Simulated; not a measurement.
**AlGa3N4: geometry relaxation (part 2 of 2)**

Continued. System: AlGa3N4 (P-42m, 8 atoms in the cell). Method: DFT PBEsol, scalar-relativistic, plane waves, PAW, no spin polarisation; cutoff 420 eV, 6×6×6 k-mesh, Gaussian smearing of 0.02 eV. The structure derives from a Materials Project entry. It belongs to a series of runs on one base structure; here: uniaxial strain along a, b, c and atoms relaxed: +3.0 %.

Geometry of the input (Å; fractional positions):
```
4.6017  0.0000  0.0000
0.0000  4.4341  0.0000
0.0000  0.0000  4.4341
Al 0.0000  0.0000  0.0000
Ga 0.5000  0.5000  0.0000
Ga 0.5000  0.0000  0.5000
Ga 0.0000  0.5000  0.5000
N  0.7549  0.7551  0.2449
N  0.7549  0.2449  0.7551
N  0.2451  0.7551  0.7551
N  0.2451  0.2449  0.2449
```

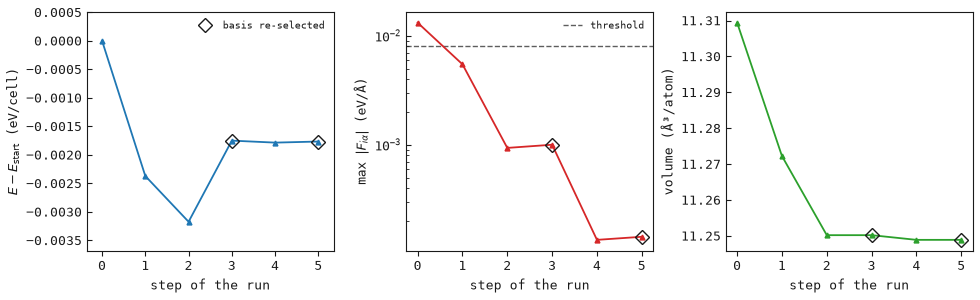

Figure 1. Progress of the relaxation, step by step (the first geometry is step 0 here and step 1 in the log). The atoms keep their places relative to the cell (all moves are under 0.005 Å). The energy falls by 1.8 meV per cell of the calculation in 3 geometry steps. The largest force component goes from 0.013 to 0.00014 eV/Å. Pressure: −2.80 GPa at the start and −1.83 GPa at the end. 1 further SCF at an unchanged geometry re-selected the plane-wave basis for the new cell. The energy change given includes the shifts at the re-selections in mid-walk, which come without any move. A last SCF at the same geometry on a re-selected plane-wave basis shifts the energy by +0.0 meV per cell of the calculation.

```
basis re-selected at this cell: Δ(F+E_penalty+E_count) = +1.870e-5 eV, ΔP = -0.000 GPa vs the last step (what re-selecting the basis moved, of the pressure what is left beyond the Pulay correction that the steps carried, after the strain that the cell walked since its last selection, with what the two solves' SCF thresholds leave and, on support functions, any second-order correction that the steps lacked; it is no measure of the basis error at this ecutwfc). This SCF's stress stands 4.73e-4 GPa from its target on what of the cell is left free (relax.cell.stress_tol is 1.50e-2 GPa) and its largest allowed force component is 1.43e-4 eV/Å (relax.f_tol is 8.00e-3 eV/Å): within both
SCF converged after 5 iterations
Free energy (F): -13274.365035 eV
Harris-Foulkes:  -13274.365035 eV  (|F-HF|=1.82e-12)
Internal energy: -13274.365035 eV  (E = F + TS)
E sigma→0 (E₀):  -13274.365035 eV
Fermi energy:    9.920882 eV
--- Per-component energies (eV) ---
  E_band       = -26.300197
  E_kinetic    = 896.896361
  E_local      = -6529.978250  (includes V_loc(G=0)·N_el)
  E_nonlocal   = 1481.899643
  E_hartree    = 2983.798048
  E_xc         = -483.101417
  E_vxc        = -508.199867  (∫ρ·V_xc dr)
  E_paw        = -6805.504945  (= ΣΔE_a)
  E_vpaw       = -1334.514363  (= ΣTr[D̂ρ^β])
  E_aug_tail   = 0.000222  (compensation charges beyond the density's cutoff)
  E_ewald      = -4821.095165
  E_core_change = 2.720468  (= ΣΔE_core)
  E_smearing   = -0.000000  (= −TS)
  E_closure    = 0.000000  (closes the sum)
  Σ components = -13274.365035   (vs F -13274.365035, Δ=0.00e0)
--- Forces (eV/Å), atoms counted from 1 ---
  atom   1  Al     0.00000000     0.00000000     0.00000000
  atom   2  Ga     0.00000000     0.00000000     0.00000000
  atom   3  Ga     0.00000000     0.00000000     0.00000000
  atom   4  Ga     0.00000000     0.00000000     0.00000000
  atom   5  N      0.00014342     0.00011568    -0.00011568
  atom   6  N      0.00014342    -0.00011568     0.00011568
  atom   7  N     -0.00014342     0.00011568     0.00011568
  atom   8  N     -0.00014342    -0.00011568    -0.00011568
  max |Σ_I F_I| component: 5.55e-17 eV/Å
--- Stress (GPa, compression-positive) ---
       -5.502406       0.000000      -0.000000
        0.000000      -0.000473       0.000000
       -0.000000       0.000000      -0.000473
  P = ⅓ Tr σ = -1.8345 GPa (-18.345 kbar)
--- Band table (eV; the first three rows and the last of 40) ---
  k-point 0: bands = ["-6.8273", "-5.6233", "-5.6096", "-5.6096", "-4.4145", "-4.4113", "-4.3844", "-4.3844", "-4.3188", "-4.3110", "-4.1898", "-4.1898", "-4.1750", "-4.1484", "-4.1477", "-4.0892", "-2.7929", "-2.5981", "-2.5981", "2.5416", "2.8856", "3.5629", "6.2221", "6.2324", "6.2324", "6.2366", "6.5385", "6.5385", "8.6555", "8.8413", "8.8413", "11.0003", "12.0371", "12.0371", "12.2728", "14.9547", "15.3403", "17.1638", "19.4521"]
  k-point 1: bands = ["-6.7146", "-5.6402", "-5.6258", "-5.6109", "-4.4076", "-4.4060", "-4.3823", "-4.3642", "-4.3110", "-4.2982", "-4.2206", "-4.2058", "-4.1885", "-4.1595", "-4.1474", "-4.0982", "-2.8938", "-2.7206", "-2.5506", "2.6845", "3.1227", "3.7768", "5.9476", "5.9602", "6.2178", "6.2678", "6.3631", "6.3900", "8.0927", "8.4737", "8.6428", "11.7750", "12.3740", "12.6366", "12.8867", "15.2224", "15.7601", "17.4446", "18.9095"]
  k-point 2: bands = ["-6.4151", "-5.7586", "-5.6309", "-5.6136", "-4.3910", "-4.3728", "-4.3704", "-4.3295", "-4.2851", "-4.2759", "-4.2724", "-4.2654", "-4.1831", "-4.1716", "-4.1463", "-4.1217", "-3.4942", "-2.5689", "-2.4671", "3.0271", "3.4991", "4.4752", "5.3425", "5.5248", "5.6700", "5.7171", "6.7459", "6.8053", "6.8933", "7.9857", "8.1164", "12.9549", "13.2075", "14.0066", "14.2339", "15.7248", "16.7370", "17.3662", "18.5747"]
  k-point 39: bands = ["-5.9417", "-5.7508", "-5.7422", "-5.7422", "-4.4111", "-4.4111", "-4.3865", "-4.3445", "-4.3178", "-4.2251", "-4.2251", "-4.2075", "-4.1339", "-4.1144", "-4.1144", "-3.2123", "-3.2092", "-3.2092", "-2.7485", "1.8852", "1.8955", "1.8955", "2.5060", "7.6672", "7.7646", "7.7646", "7.8767", "8.1114", "8.1114", "8.1906", "8.2561", "13.5800", "13.5800", "13.6039", "14.8347", "17.6282", "17.6536", "17.6536", "18.0054"]
--- Relaxed structure (4 steps of the walk, 4 accepted, 2 SCFs on fresh bases) ---
  F+E_penalty+E_count = -13274.36503521 eV   max|allowed force component| = 1.434e-4 eV/Å   (the final SCF, on the basis selected at the relaxed cell)
  cell:  # Å, volume = 89.9910 Å³
    - [4.6016567581, -7.2198985200078246e-127, 1.151325328975259e-127]
    - [-6.9570381370263935e-127, 4.422240597829809, 1.8631276633539867e-111]
    - [1.1094081446724622e-127, 1.8631276633539867e-111, 4.422240597829809]
  atoms:
    - { symbol: Al, position: [1.3079052594733582e-36, -1.9102613628310033e-22, 1.337182953981659e-21] }
    - { symbol: Ga, position: [0.5, 0.5, 1.3371829539816221e-21] }
    - { symbol: Ga, position: [0.5, -1.910261362831017e-22, 0.5] }
    - { symbol: Ga, position: [-1.2813331809171846e-143, 0.5, 0.5] }
    - { symbol: N, position: [0.7547301025789198, 0.7551809791603856, 0.2448190208396144] }
    - { symbol: N, position: [0.7547301025789198, 0.2448190208396144, 0.7551809791603856] }
    - { symbol: N, position: [0.2452698974210803, 0.7551809791603856, 0.7551809791603856] }
    - { symbol: N, position: [0.2452698974210803, 0.2448190208396144, 0.2448190208396144] }
```

Trajectory as extended XYZ (Å, eV, eV/Å), 6 frames, from step=1 to step=6
```
8
Lattice="4.6017 0.0000 0.0000 0.0000 4.4341 0.0000 0.0000 0.0000 4.4341" Properties=species:S:1:pos:R:3:forces:R:3 step=1 energy=-13274.36327 pressure_GPa=-2.80
Al    0.0000    0.0000    0.0000    0.0000   0.0000   0.0000
Ga    2.3008    2.2171    0.0000    0.0000   0.0000   0.0000
Ga    2.3008    0.0000    2.2171    0.0000   0.0000   0.0000
Ga    0.0000    2.2171    2.2171    0.0000   0.0000   0.0000
N     3.4737    3.3482    1.0859   -0.0132   0.0063  -0.0063
N     3.4737    1.0859    3.3482   -0.0132  -0.0063   0.0063
N     1.1280    3.3482    3.3482    0.0132   0.0063   0.0063
N     1.1280    1.0859    1.0859    0.0132  -0.0063  -0.0063
8
Lattice="4.6017 0.0000 0.0000 0.0000 4.4268 0.0000 0.0000 0.0000 4.4268" Properties=species:S:1:pos:R:3:forces:R:3 step=2 energy=-13274.36564 pressure_GPa=-2.19
Al    0.0000    0.0000    0.0000    0.0000   0.0000   0.0000
Ga    2.3008    2.2134    0.0000    0.0000   0.0000   0.0000
Ga    2.3008    0.0000    2.2134    0.0000   0.0000   0.0000
Ga    0.0000    2.2134    2.2134    0.0000   0.0000   0.0000
N     3.4732    3.3428    1.0840   -0.0043   0.0055  -0.0055
N     3.4732    1.0840    3.3428   -0.0043  -0.0055   0.0055
N     1.1284    3.3428    3.3428    0.0043   0.0055   0.0055
N     1.1284    1.0840    1.0840    0.0043  -0.0055  -0.0055
8
Lattice="4.6017 0.0000 0.0000 0.0000 4.4225 0.0000 0.0000 0.0000 4.4225" Properties=species:S:1:pos:R:3:forces:R:3 step=3 energy=-13274.36644 pressure_GPa=-1.83
Al    0.0000    0.0000    0.0000    0.0000   0.0000   0.0000
Ga    2.3008    2.2112    0.0000    0.0000   0.0000   0.0000
Ga    2.3008    0.0000    2.2112    0.0000   0.0000   0.0000
Ga    0.0000    2.2112    2.2112    0.0000   0.0000   0.0000
N     3.4730    3.3397    1.0828    0.0005   0.0009  -0.0009
N     3.4730    1.0828    3.3397    0.0005  -0.0009   0.0009
N     1.1287    3.3397    3.3397   -0.0005   0.0009   0.0009
N     1.1287    1.0828    1.0828   -0.0005  -0.0009  -0.0009
8
Lattice="4.6017 0.0000 0.0000 0.0000 4.4225 0.0000 0.0000 0.0000 4.4225" Properties=species:S:1:pos:R:3:forces:R:3 step=4 energy=-13274.36502 pressure_GPa=-1.86
Al    0.0000    0.0000    0.0000    0.0000   0.0000   0.0000
Ga    2.3008    2.2112    0.0000    0.0000   0.0000   0.0000
Ga    2.3008    0.0000    2.2112    0.0000   0.0000   0.0000
Ga    0.0000    2.2112    2.2112    0.0000   0.0000   0.0000
N     3.4730    3.3397    1.0828    0.0005   0.0010  -0.0010
N     3.4730    1.0828    3.3397    0.0005  -0.0010   0.0010
N     1.1287    3.3397    3.3397   -0.0005   0.0010   0.0010
N     1.1287    1.0828    1.0828   -0.0005  -0.0010  -0.0010
8
Lattice="4.6017 0.0000 0.0000 0.0000 4.4222 0.0000 0.0000 0.0000 4.4222" Properties=species:S:1:pos:R:3:forces:R:3 step=5 energy=-13274.36505 pressure_GPa=-1.83
Al    0.0000    0.0000    0.0000    0.0000   0.0000   0.0000
Ga    2.3008    2.2111    0.0000    0.0000   0.0000   0.0000
Ga    2.3008    0.0000    2.2111    0.0000   0.0000   0.0000
Ga    0.0000    2.2111    2.2111    0.0000   0.0000   0.0000
N     3.4730    3.3396    1.0826    0.0001   0.0001  -0.0001
N     3.4730    1.0826    3.3396    0.0001  -0.0001   0.0001
N     1.1286    3.3396    3.3396   -0.0001   0.0001   0.0001
N     1.1286    1.0826    1.0826   -0.0001  -0.0001  -0.0001
8
Lattice="4.6017 0.0000 0.0000 0.0000 4.4222 0.0000 0.0000 0.0000 4.4222" Properties=species:S:1:pos:R:3:forces:R:3 step=6 energy=-13274.36504 pressure_GPa=-1.83
Al    0.0000    0.0000    0.0000    0.0000   0.0000   0.0000
Ga    2.3008    2.2111    0.0000    0.0000   0.0000   0.0000
Ga    2.3008    0.0000    2.2111    0.0000   0.0000   0.0000
Ga    0.0000    2.2111    2.2111    0.0000   0.0000   0.0000
N     3.4730    3.3396    1.0826    0.0001   0.0001  -0.0001
N     3.4730    1.0826    3.3396    0.0001  -0.0001   0.0001
N     1.1286    3.3396    3.3396   -0.0001   0.0001   0.0001
N     1.1286    1.0826    1.0826   -0.0001  -0.0001  -0.0001
```

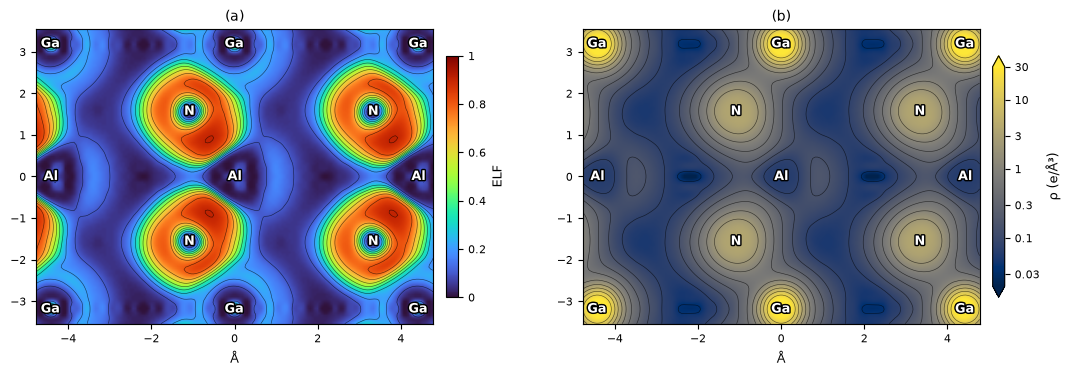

Figure 2. (a) ELF; (b) valence electron density on the (011̄) plane of the conventional cell. Ga–N (1.95 Å): ρ at the midpoint is about 0.73 e/Å³; the ELF is about 0.45 at the midpoint. Away from the nuclei the density in this plane falls to 0.01 e/Å³ at its lowest. The strong features right at Ga lie inside the PAW spheres (semicore, d or f shells) and say nothing about bonding. The plotted fields are those of the smooth pseudo-waves, so they aren't physical inside the PAW spheres.

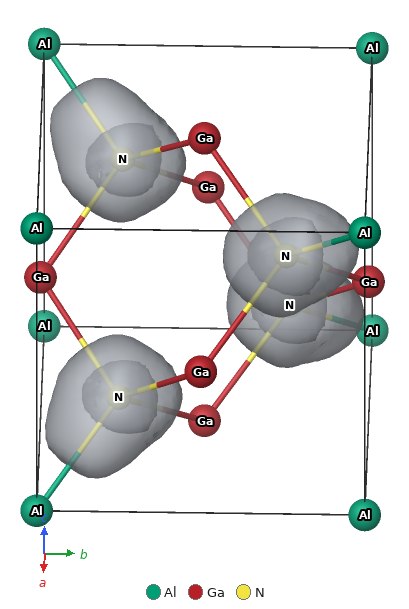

Figure 3. Isosurface of the electron localisation function at 0.75 (grey), seen at an oblique angle. Only the valence region is drawn (cores and ρ < 0.01 e/Å³ removed). Sticks mark near contacts. The outline is the cell set on symmetry axes. Along the contacts the grid gives the following. Al–N (1.90 Å): the ELF peaks at about 0.90 between the atoms (a shared but strongly polarised pair). Ga–N (1.95 Å): the ELF is about 0.45 at the midpoint.

The PBEsol cell relaxation behind this (8 atoms in its input) took 40 s (wall time) on 2 threads of Arm Neoverse V2, with a peak memory of 0.41 GiB. Command: `dft run input.yaml --threads 2 --pin off --max-ram 5120MiB --backend cpu --events-out ev --progress --plain --runs-dir out`. The host was shared, so the time is rough. The program was a development build.
